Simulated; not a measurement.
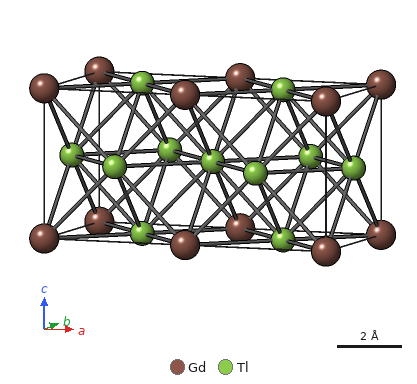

Drawn in the ball-and-stick manner and seen slightly off an axis. Thin lines show the simulation cell, with boundary atoms drawn in all their periodic places.

```cif
data_structure
_symmetry_space_group_name_H-M 'P 1'
_symmetry_Int_Tables_number 1
_cell_length_a 9.4993
_cell_length_b 4.7496
_cell_length_c 4.7496
_cell_angle_alpha 90.000
_cell_angle_beta 90.000
_cell_angle_gamma 90.000
_cell_volume 214.29
loop_
_atom_site_label
_atom_site_type_symbol
_atom_site_fract_x
_atom_site_fract_y
_atom_site_fract_z
_atom_site_occupancy
Gd1 Gd 0.00000 0.00000 0.00000 1
Gd2 Gd 0.50000 0.00000 0.00000 1
Tl1 Tl 0.00000 0.50000 0.50000 1
Tl2 Tl 0.50000 0.50000 0.50000 1
Tl3 Tl 0.25000 0.00000 0.50000 1
Tl4 Tl 0.75000 0.00000 0.50000 1
Tl5 Tl 0.25000 0.50000 0.00000 1
Tl6 Tl 0.75000 0.50000 0.00000 1
```

Run with an electronic-structure code, DFT, PAW plane waves, PBE and these settings: E_cut = 420 eV, Brillouin-zone sampling on a 3×5×5 mesh, Fermi-Dirac smearing of 0.1 eV, collinear spins.

### Which magnetic order comes out?

In the lowest state found: antiferromagnetic (within this cell). Site moments: 1 Gd +7.0 μB and 1 Gd −7.0 μB. The net spin moment of the whole cell is 0.0 μB.

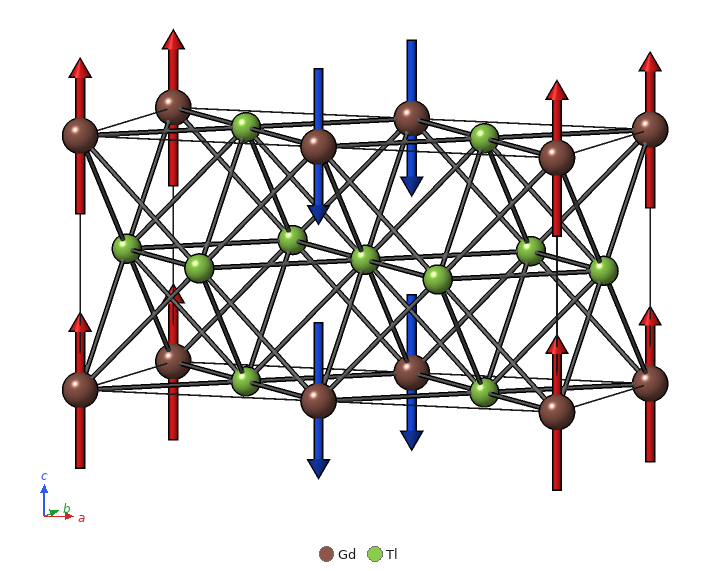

Arrows are the site magnetic moments above 0.25 μB; longer means larger, and red and blue are up and down (without spin-orbit coupling the axis itself is arbitrary).

The picture shows a structure as deposited in the Crystallography Open Database, scaled to 103.9 % of the listed volume; the geometry isn't optimised. It was run through an electronic-structure code as a DFT input.

The run behind this (8 atoms in its input) took 1.8 min (wall time) on one thread (processor not recorded). The program was a development build.
